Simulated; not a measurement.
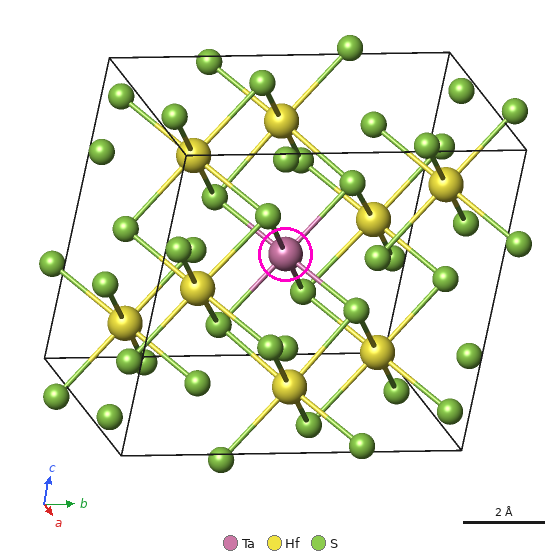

This ball-and-stick model is shown from a general direction. One supercell is outlined, and atoms on its boundary appear in each equivalent place. The host is HfS2, in a cell of 27 sites, and the cell carries a charge of +1. A ring marks the defect's site.

Q: What kind of defect was put in?

A: Tantalum on a hafnium site (a substitutional impurity). It is bonded to six S in an octahedral arrangement at about 2.5 Å. Some metal-metal contacts may not be counted.

The atoms were relaxed in the host's cell with DFT PBE+D3(BJ), scalar-relativistic, plane waves, PAW.

The PBE+D3(BJ) relaxation behind this (27 atoms in its input) took 1.9 min on 4 threads of AMD EPYC 7R43 (Zen 3), with a peak memory of 2.4 GiB. The machine was shared, and the program was a development build.
